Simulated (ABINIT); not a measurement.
# BaZrO3 (Pm-3m) in ABINIT: single point with PBE

Aim: the single point of BaZrO3 with PBE.

All numbers are computed with ABINIT 10.8.3 (patched build); they aren't measurements. Logs are shortened: lines on timing, memory, paths and dates and some standing lists are left out, and cuts for length are marked. The log counts tension as positive stress, the text compression.

## 1. The crystal as given

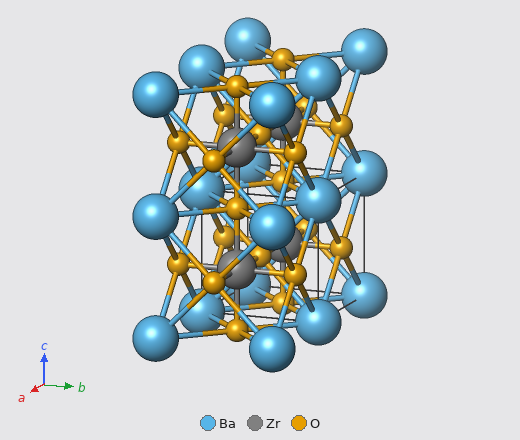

The structure, seen slightly off an axis (barium blue, zirconium grey, oxygen amber).

## 2. Single point, PBE

run.abi

```
# Pseudopotentials
pp_dirpath "./"
pseudos "Ba.upf, Zr.upf, O.upf"

# Structure
acell 3*1.0
rprim
     7.9204846952     0.0000000000     0.0000000000
     0.0000000000     7.9204846952     0.0000000000
     0.0000000000     0.0000000000     7.9204846952
ntypat 3
znucl 56 40 8
natom 5
typat 1 2 3 3 3
xred
     0.0000000000     0.0000000000     0.0000000000
     0.5000000000     0.5000000000     0.5000000000
     0.5000000000     0.5000000000     0.0000000000
     0.5000000000     0.0000000000     0.5000000000
     0.0000000000     0.5000000000     0.5000000000

# Plane-wave basis
ecut 35.0

# k points
kptopt 1
ngkpt 4 4 4
nshiftk 1
shiftk 0.0 0.0 0.0

# Exchange and correlation
ixc 11

# Bands and occupations
nband 24
occopt 3
tsmear 0.00183747

# SCF cycle
nstep 100
tolvrs 1.0e-10

# Output
iomode 3
prtwf 0
prtden 0
prteig 0
prtebands 0
enunit 1
prtvol 2
```

Potentials or basis: PseudoDojo NC SR PBE v0.4.1 standard.

On the command line:

```
abinit run.abi > log 2>&1
```

run.abo:

```text
.Version 10.8.3 of ABINIT
 Symmetries : space group Pm -3 m (#221); Bravais cP (primitive cubic)
================================================================================
 Values of the parameters that define the memory need of the present run
     intxc =       0    ionmov =       0      iscf =       7    lmnmax =       6
     lnmax =       6     mgfft =      45  mpssoang =       3    mqgrid =    3001
     natom =       5  nloc_mem =       1    nspden =       1   nspinor =       1
    nsppol =       1      nsym =      48    n1xccc =    2501    ntypat =       3
    occopt =       3   xclevel =       2
       mpw =        4943          nfft =       91125          nkpt =          10
================================================================================
================================================================================

--------------------------------------------------------------------------------
------------- Echo of variables that govern the present computation ------------
--------------------------------------------------------------------------------
 -outvars: echo values of preprocessed input variables --------
            acell      1.0000000000E+00  1.0000000000E+00  1.0000000000E+00 Bohr
              amu      1.37327000E+02  9.12240000E+01  1.59994000E+01
             ecut      3.50000000E+01 Hartree
           enunit           1
              ixc          11
         kptrlatt        4    0    0      0    4    0      0    0    4
          kptrlen      3.16819388E+01
            natom           5
            nband          24
            ngfft          45      45      45
             nkpt          10
            nstep         100
             nsym          48
           ntypat           3
           occopt           3
           prtden           0
        prtebands           0
           prteig           0
           prtvol           2
            prtwf           0
            rprim      7.9204846952E+00  0.0000000000E+00  0.0000000000E+00
                       0.0000000000E+00  7.9204846952E+00  0.0000000000E+00
                       0.0000000000E+00  0.0000000000E+00  7.9204846952E+00
          spgroup         221
           tolvrs      1.00000000E-10
           tsmear      1.83747000E-03 Hartree
            typat      1  2  3  3  3
           xangst      0.0000000000E+00  0.0000000000E+00  0.0000000000E+00
                       2.0956699986E+00  2.0956699986E+00  2.0956699986E+00
                       2.0956699986E+00  2.0956699986E+00  0.0000000000E+00
                       2.0956699986E+00  0.0000000000E+00  2.0956699986E+00
                       0.0000000000E+00  2.0956699986E+00  2.0956699986E+00
            xcart      0.0000000000E+00  0.0000000000E+00  0.0000000000E+00
                       3.9602423476E+00  3.9602423476E+00  3.9602423476E+00
                       3.9602423476E+00  3.9602423476E+00  0.0000000000E+00
                       3.9602423476E+00  0.0000000000E+00  3.9602423476E+00
                       0.0000000000E+00  3.9602423476E+00  3.9602423476E+00
             xred      0.0000000000E+00  0.0000000000E+00  0.0000000000E+00
                       5.0000000000E-01  5.0000000000E-01  5.0000000000E-01
                       5.0000000000E-01  5.0000000000E-01  0.0000000000E+00
                       5.0000000000E-01  0.0000000000E+00  5.0000000000E-01
                       0.0000000000E+00  5.0000000000E-01  5.0000000000E-01
            znucl       56.00000   40.00000    8.00000

================================================================================

 chkinp: Checking input parameters for consistency.

================================================================================
== DATASET  1 ==================================================================

--- !DatasetInfo
iteration_state: {dtset: 1, }
dimensions: {natom: 5, nkpt: 10, mband: 24, nsppol: 1, nspinor: 1, nspden: 1, mpw: 4943, }
cutoff_energies: {ecut:  35.0, pawecutdg:  -1.0, }
electrons: {nelect:   4.00000000E+01, charge:   0.00000000E+00, occopt:   3.00000000E+00, tsmear:   1.83747000E-03, }
meta: {optdriver: 0, ionmov: 0, optcell: 0, iscf: 7, paral_kgb: 0, }
[... 157 lines left out ...]
    3       0.000000000000      0.000000000000      0.000000000000
    4       0.000000000000      0.000000000000      0.000000000000
    5       0.000000000000      0.000000000000      0.000000000000

 cartesian coordinates (angstrom) at end:
    1      0.00000000000000     0.00000000000000     0.00000000000000
    2      2.09566999858119     2.09566999858119     2.09566999858119
    3      2.09566999858119     2.09566999858119     0.00000000000000
    4      2.09566999858119     0.00000000000000     2.09566999858119
    5      0.00000000000000     2.09566999858119     2.09566999858119

 cartesian forces (hartree/bohr) at end:
    1     -0.00000000000000    -0.00000000000000    -0.00000000000000
    2     -0.00000000000000    -0.00000000000000    -0.00000000000000
    3     -0.00000000000000    -0.00000000000000    -0.00000000000000
    4     -0.00000000000000    -0.00000000000000    -0.00000000000000
    5     -0.00000000000000    -0.00000000000000    -0.00000000000000
 frms,max,avg= 0.0000000E+00 0.0000000E+00   0.000E+00  0.000E+00  0.000E+00 h/b

 cartesian forces (eV/Angstrom) at end:
    1     -0.00000000000000    -0.00000000000000    -0.00000000000000
    2     -0.00000000000000    -0.00000000000000    -0.00000000000000
    3     -0.00000000000000    -0.00000000000000    -0.00000000000000
    4     -0.00000000000000    -0.00000000000000    -0.00000000000000
    5     -0.00000000000000    -0.00000000000000    -0.00000000000000
 frms,max,avg= 0.0000000E+00 0.0000000E+00   0.000E+00  0.000E+00  0.000E+00 e/A
 length scales=  1.000000000000  1.000000000000  1.000000000000 bohr
              =  0.529177210544  0.529177210544  0.529177210544 angstroms
 Fermi (or HOMO) energy (eV) =   8.05699   Average Vxc (eV)= -10.99189
 Eigenvalues (   eV  ) for nkpt=  10  k points:
 kpt#   1, nband= 24, wtk=  0.01563, kpt=  0.0000  0.0000  0.0000 (reduced coord)
 -40.59252  -18.86011  -18.75746  -18.75746  -18.75746   -9.88024   -9.59921   -9.59921
  -3.98204   -3.98204   -3.98204    4.98124    4.98124    4.98124    5.43975    5.43975
   5.43975    6.21278    6.21278    6.21278    9.63710    9.63710    9.63710   11.13236
 kpt#   2, nband= 24, wtk=  0.09375, kpt=  0.2500  0.0000  0.0000 (reduced coord)
 -40.59089  -19.02146  -18.75401  -18.75401  -18.68960   -9.93570   -9.58782   -9.17852
  -3.94767   -3.94767   -3.88044    3.98199    4.78829    4.78829    4.99609    4.99609
   5.07735    5.16476    6.06507    6.06507    9.82842   10.83130   10.83130   11.99996
 kpt#   3, nband= 24, wtk=  0.04688, kpt=  0.5000  0.0000  0.0000 (reduced coord)
 -40.58925  -19.14696  -18.75055  -18.75055  -18.65113  -10.05298   -9.57636   -8.64620
  -3.91269   -3.91269   -3.78041    2.78290    4.53565    4.53565    4.66015    4.70070
   4.70070    4.77111    5.98158    5.98158   10.05777   12.13718   12.13749   12.95218
 kpt#   4, nband= 24, wtk=  0.18750, kpt=  0.2500  0.2500  0.0000 (reduced coord)
 -40.58926  -19.01103  -18.87985  -18.75070  -18.67395   -9.82238   -9.25104   -9.20035
  -4.02891   -3.90144   -3.84255    3.71649    3.95772    4.06270    4.57950    4.62025
   5.04315    5.45276    5.85933    5.90889   10.92973   10.97919   11.27198   12.92356
 kpt#   5, nband= 24, wtk=  0.18750, kpt=  0.5000  0.2500  0.0000 (reduced coord)
[... 8 lines left out ...]
 -40.58764  -18.98164  -18.87574  -18.87574  -18.68154   -9.44550   -9.17020   -9.17020
  -4.11485   -4.11485   -3.77497    3.44761    3.94737    3.94737    4.19337    4.19337
   4.38973    5.72320    5.72320    5.90387   11.42624   11.42624   11.71833   13.48763
 kpt#   8, nband= 24, wtk=  0.18750, kpt=  0.5000  0.2500  0.2500 (reduced coord)
 -40.58601  -19.04202  -18.87429  -18.87163  -18.71908   -9.39944   -9.13923   -8.71766
  -4.20184   -4.09809   -3.93697    2.74510    3.35707    3.91813    3.93676    3.98939
   4.44466    5.60806    5.87769    5.99707   11.71158   12.33269   12.51303   13.72116
 kpt#   9, nband= 24, wtk=  0.09375, kpt=  0.5000  0.5000  0.2500 (reduced coord)
 -40.58440  -18.99173  -18.99173  -18.86894  -18.74939   -9.21881   -8.72533   -8.72533
  -4.26532   -4.26532   -4.15359    2.69399    2.81509    3.31806    3.97869    3.97869
   4.10547    5.94057    5.94057    6.38977   12.44203   12.44203   12.75453   13.21777
 kpt#  10, nband= 24, wtk=  0.01563, kpt=  0.5000  0.5000  0.5000 (reduced coord)
 -40.58279  -18.98694  -18.98694  -18.98694  -18.73140   -8.66673   -8.66673   -8.66673
  -4.46876   -4.46876   -4.46876    2.70164    2.70164    2.94886    3.90699    3.90699
   3.90699    6.42271    6.42271    6.42271   12.45966   12.45967   12.45969   13.42306
 Total charge density [el/Bohr^3]
)     Maximum=    9.4209E-01  at reduced coord.    0.5111    0.5111    0.9333
)Next maximum=    9.4209E-01  at reduced coord.    0.4889    0.5111    0.9333
)     Minimum=    4.0463E-04  at reduced coord.    0.0000    0.0000    0.0000
)Next minimum=    1.4075E-03  at reduced coord.    0.0222    0.0000    0.0000
   Integrated=    4.0000E+01

--- !EnergyTerms
iteration_state     : {dtset: 1, }
comment             : Components of total free energy in Hartree
kinetic             :  5.41863236184965E+01
hartree             :  2.48106627422203E+01
xc                  : -2.94073148254444E+01
Ewald energy        : -9.89944784842417E+01
psp_core            :  5.16310210762880E+00
local_psp           : -8.55941111572839E+01
non_local_psp       :  1.15252548790441E+00
internal            : -1.28683290510720E+02
'-kT*entropy'       :  3.13237177030727E-15
total_energy        : -1.28683290510720E+02
total_energy_eV     : -3.50165072149098E+03
band_energy         : -8.38837265632237E+00
...

 Cartesian components of stress tensor (hartree/bohr^3)
  sigma(1 1)= -1.07968153E-04  sigma(3 2)=  0.00000000E+00
  sigma(2 2)= -1.07968153E-04  sigma(3 1)=  0.00000000E+00
  sigma(3 3)= -1.07968153E-04  sigma(2 1)=  0.00000000E+00

-Cartesian components of stress tensor (GPa)         [Pressure=  3.1765E+00 GPa]
- sigma(1 1)= -3.17653273E+00  sigma(3 2)=  0.00000000E+00
- sigma(2 2)= -3.17653273E+00  sigma(3 1)=  0.00000000E+00
- sigma(3 3)= -3.17653273E+00  sigma(2 1)=  0.00000000E+00

== END DATASET(S) ==============================================================
================================================================================

 -outvars: echo values of variables after computation  --------
            acell      1.0000000000E+00  1.0000000000E+00  1.0000000000E+00 Bohr
           etotal     -1.2868329051E+02
            fcart     -0.0000000000E+00 -0.0000000000E+00 -0.0000000000E+00
                      -0.0000000000E+00 -0.0000000000E+00 -0.0000000000E+00
                      -0.0000000000E+00 -0.0000000000E+00 -0.0000000000E+00
                      -0.0000000000E+00 -0.0000000000E+00 -0.0000000000E+00
                      -0.0000000000E+00 -0.0000000000E+00 -0.0000000000E+00
            rprim      7.9204846952E+00  0.0000000000E+00  0.0000000000E+00
                       0.0000000000E+00  7.9204846952E+00  0.0000000000E+00
                       0.0000000000E+00  0.0000000000E+00  7.9204846952E+00
           strten     -1.0796815289E-04 -1.0796815289E-04 -1.0796815289E-04
                       0.0000000000E+00  0.0000000000E+00  0.0000000000E+00
           xangst      0.0000000000E+00  0.0000000000E+00  0.0000000000E+00
                       2.0956699986E+00  2.0956699986E+00  2.0956699986E+00
                       2.0956699986E+00  2.0956699986E+00  0.0000000000E+00
                       2.0956699986E+00  0.0000000000E+00  2.0956699986E+00
                       0.0000000000E+00  2.0956699986E+00  2.0956699986E+00
             xred      0.0000000000E+00  0.0000000000E+00  0.0000000000E+00
                       5.0000000000E-01  5.0000000000E-01  5.0000000000E-01
                       5.0000000000E-01  5.0000000000E-01  0.0000000000E+00
                       5.0000000000E-01  0.0000000000E+00  5.0000000000E-01
                       0.0000000000E+00  5.0000000000E-01  5.0000000000E-01
 Calculation completed.
```

Run time: 2 min. Hardware: 1 thread of Intel Xeon at 2.50GHz (Skylake/Cascade Lake), shared host; peak memory 0.09 GiB.

Results:

* Free energy: -3501.6507 eV
* Band gap on the k mesh: 3.21 eV, indirect (least direct gap 3.42 eV)
* Valence electrons inside the program's atomic spheres: Ba 5.28; Zr 8.31; O 6.24

Caveat: the cutoff is too short for stress, so the log's stress isn't used; this set's barium file shifts pressures by 1 GPa against other sets; this release of the barium file is off; spin-orbit coupling is left out, which moves the levels of the heavy elements.
